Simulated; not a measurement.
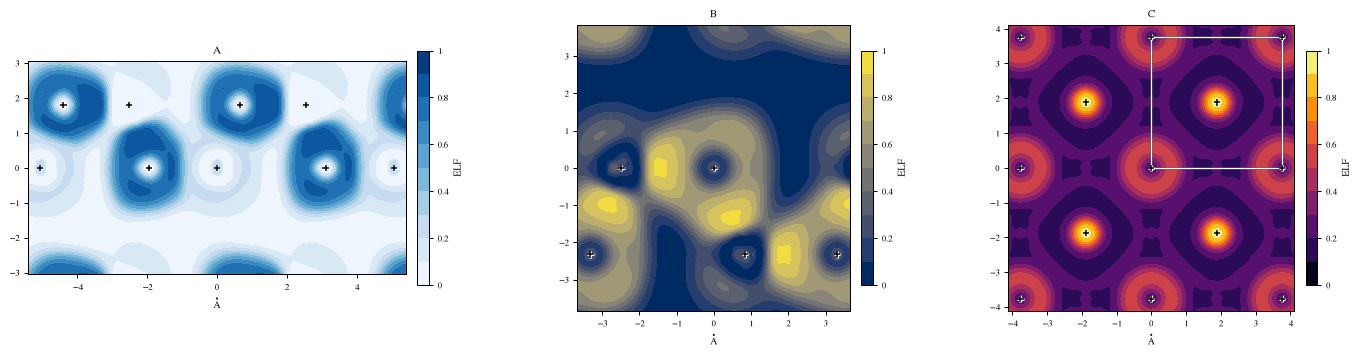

The ELF of 3 systems, each on a plane through atoms (crosses mark nuclei in the plane).

These are results of Kohn-Sham DFT of a periodic cell, PBEsol, built-in PAW, not measurements.

System 1: AlAs, the (110) plane of the conventional cell. Space group P6₃mc; a structure from a database of computed crystals, not necessarily the ambient phase.

```
As Al
1.0
     4.02890    0.00000    0.00000
    -2.01445    3.48913    0.00000
     0.00000    0.00000    6.62137
As Al
2 2
Direct
  0.66667 0.33333 0.87532
  0.33333 0.66667 0.37532
  0.66667 0.33333 0.50068
  0.33333 0.66667 0.00068
```

System 2: AlGaN$_{2}$, the (110) plane of the conventional cell. Space group P3m1; a structure from a database of computed crystals, not necessarily the ambient phase; computed pressure about 4 GPa in this cell.

System 3: Cu$_{3}$Pd, the (010) plane of the conventional cell. Space group Pm-3m; computed pressure about −12 GPa in this cell.

```
CELL_PARAMETERS angstrom
3.76237 0.00000 0.00000
0.00000 3.76237 0.00000
0.00000 0.00000 3.76237
ATOMIC_POSITIONS crystal
Pd 0.00000 0.00000 0.00000
Cu 0.50000 0.50000 0.00000
Cu 0.50000 0.00000 0.50000
Cu 0.00000 0.50000 0.50000
```

Which map belongs to which system?

Answer. Panel A is system 2, AlGaN$_{2}$: the plane holds Ga, Al and N. Al–N (1.88 Å): the ELF peaks at about 0.90 in the valence shell of N, 0.7 Å from its nucleus, and is about 0.90 at the midpoint. Panel B is system 1, AlAs: the plane holds As and Al. Al–As (2.47 Å): the ELF peaks at about 0.90 between the atoms (a covalent bond). Panel C is system 3, Cu$_{3}$Pd: the plane holds Pd and Cu. Cu–Pd (2.66 Å): the ELF is about 0.20 at the midpoint (no shared electron pair shows on this line).

Cost: 3 timed runs behind this (PBEsol single point; inputs of 4 atoms) took 3.3 to 3.9 s of wall time each, on one thread of Intel Xeon at 2.3 GHz. Launch command: `dft run input.yaml --threads 1 --pin off --max-ram 3584MiB --backend cpu --events-out ev --progress --plain --runs-dir out`. The hosts were shared with other jobs. The program was a development build.
